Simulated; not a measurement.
System: CO on a slab of content Cu.

Structure:
```yaml
crystal:
  lattice:
    - [2.51970, 0.00000, 0.00000]
    - [0.00000, 3.56340, 0.00000]
    - [0.00000, 0.00000, 23.29920]
  atoms:
    - { symbol: Cu, position: [0.50000, 0.50000, 0.36482] }
    - { symbol: Cu, position: [0.00000, 0.00000, 0.41889] }
    - { symbol: Cu, position: [0.50000, 0.50000, 0.47296] }
    - { symbol: Cu, position: [0.00000, 0.00000, 0.52639] }
    - { symbol: Cu, position: [0.50000, 0.50000, 0.58284] }
    - { symbol: Cu, position: [0.00000, 0.00000, 0.63114] }
```

Input of one of the runs behind the figure:
```
crystal:
  lattice:
    - [2.5196845176, 0.0, 0.0]
    - [0.0, 3.5633720176, 0.0]
    - [0.0, 0.0, 26.4492112939]
  atoms:
    - { symbol: Cu, position: [0.5, 0.5, 0.3213706415] }
    - { symbol: Cu, position: [0.0, 0.0, 0.3690031491] }
    - { symbol: Cu, position: [0.5, 0.5, 0.4166356567] }
    - { symbol: Cu, position: [0.0, 0.0, 0.4636961927] }
    - { symbol: Cu, position: [0.5, 0.5, 0.5134239391] }
    - { symbol: Cu, position: [0.0, 0.0, 0.5559751814] }
    - { symbol: C, position: [0.0, 0.5, 0.6005889881] }
    - { symbol: O, position: [0.0, 0.5, 0.6440685455] }
basis:
  ecutwfc: 420
kpoints:
  mp_grid: { grid: [11, 8, 1] }
hamiltonian:
  xc: pbesol
scf:
  occupations: { method: gaussian, width: 0.1 }
output:
  forces: true
  eigenvalues: true
  write_density: true
  write_potential: true
  elf: true
  volumetric_format: npy
relax:
  adjacent_minimum: "off"
  f_tol: 0.03
  max_steps: 70
  constraints: [{ sites: [0, 1, 2] }]
efield:
  axis: 3
  dipole_correction: true
  ramp_width: 0.04
```

Command:
```bash
dft run input.yaml --threads 2 --pin off --max-ram 5120MiB --backend cpu --events-out ev --progress --plain --runs-dir out
```

How it was computed, with an electronic-structure code: adsorption at several starting sites on a slab cut from the named crystal, one adsorbate a surface cell, the lower planes held, the adsorption energy counts from the clean slab and the free, spin-polarised adsorbate, negative where bound, plane waves with PAW datasets, Γ-centred k mesh. Level: PBEsol, no spin polarisation.

```json
{"setting": "crystal formula", "value": "Cu"}
{"setting": "crystal space group number", "value": "225"}
{"setting": "Miller index h", "value": "1"}
{"setting": "Miller index k", "value": "1"}
{"setting": "Miller index l", "value": "0"}
{"setting": "top plane", "value": "Cu"}
{"setting": "bottom plane", "value": "Cu"}
{"setting": "planes", "value": "6"}
{"setting": "surface cell", "value": "(1, 1)"}
{"setting": "slab thickness as cut", "value": "6.3 Å"}
{"setting": "vacuum", "value": "17 Å"}
{"setting": "surface area", "value": "8.979 Å²"}
{"setting": "wave cutoff", "value": "420 eV"}
{"setting": "k mesh", "value": "11×8×1"}
{"setting": "occupations", "value": "Gaussian"}
{"setting": "smearing width", "value": "0.1 eV"}
{"setting": "boundary", "value": "dipole corrected"}
{"setting": "adsorbate", "value": "CO"}
```

Sites are named by a rule of distances and placed in fractions of the cell vectors a and b; the slab's top layers relax too; key: 1 = top site at (0.00, 0.00); 2 = bridge site at (0.00, 0.50); 3 = hollow over site at (0.50, 0.50).

Predict the adsorption energy of each starting site.

Among these starts the lowest is no. 1, at −0.894 eV; the next, no. 2, is 0.412 eV higher. In rising order: no. 1 (−0.894), no. 2 (−0.482), no. 3 (−0.433), in eV. The height over highest slab atom, in Å, is 1.826 for no. 1, 1.106 for no. 2 and 0.790 for no. 3. The dipole change, in e Å, is −0.048 for no. 1, −0.075 for no. 2 and −0.065 for no. 3.

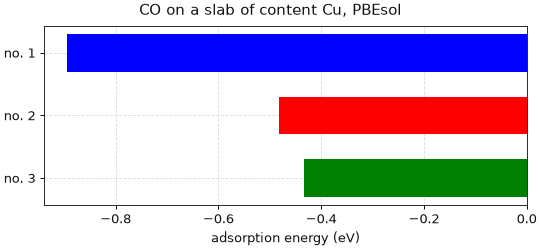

Limits of the calculation: no spin polarisation, a magnetic state may lie lower; xc potential rough in thin density.

Time and hardware: 4 timed runs behind this (PBEsol relaxation; inputs of 6 to 8 atoms) took 2.1 to 4 min of wall time each, on 2 threads of Intel Xeon Platinum 8259CL (Skylake/Cascade Lake). The hosts were shared, so the times are rough. The program was a development build.
